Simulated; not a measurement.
System: antifluorite-type Na2Te, space group Fm-3m (No. 225), 3 atoms in the primitive cell, relaxed with r2SCAN; cubic a = 7.278 Å. Starting point: r2SCAN, built-in PAW set, no spin polarisation, no spin-orbit coupling, 4×4×4 k mesh, 500 eV cutoff, fixed occupations. Many-body step: G0W0 with empty bands 287, screening cutoff 120 eV and frequency treatment contour deformation.

In r2SCAN the smallest gap over these k points is 2.67 eV, with direct gaps of 2.67 eV at Γ, 3.98 eV at X and 4.34 eV at L.

**What does G0W0 give?**

Over the k points that were corrected, the smallest gap goes from 2.67 eV in r2SCAN (direct at Γ) to 3.78 eV in G0W0 (direct at Γ), a change of +1.11 eV (+42 %). Counted from the valence top, the lowest empty level moves by +1.11 eV at Γ, +1.17 eV at X and +1.22 eV at L; over the 7 points that were corrected the shifts run from +1.11 to +1.24 eV: a spread of 0.13 eV on a mean of 1.18 eV, so one scissor shift describes this level well. The quasiparticle weight (renormalisation factor) lies between 0.77 and 0.82 for the top filled and first empty levels.

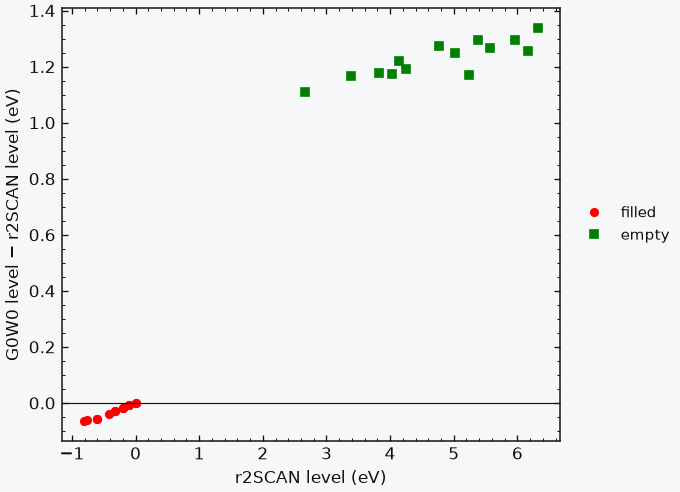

Change of each level from r2SCAN to G0W0 against its r2SCAN energy, both sets counted from their own valence top.

```csv
k point,r2SCAN direct gap (eV),G0W0 direct gap (eV)
Γ,2.67,3.78
X,3.98,5.20
L,4.34,5.58
```

Spin-orbit coupling is left out, which matters for Te. The k mesh is thin for GW. The PAW data sets were made with another functional. The cell comes from a database of computed structures, and whether it is the stable form of this composition wasn't checked. Bands, cutoffs and mesh are finite, so these values aren't at the basis limit.

Time and hardware: the run behind this (3 atoms in its input) took 14 s on one NVIDIA H100 GPU, with 2 threads of AMD EPYC 7R13 (Zen 3). The host was shared, so the time is rough. The program was a development build.
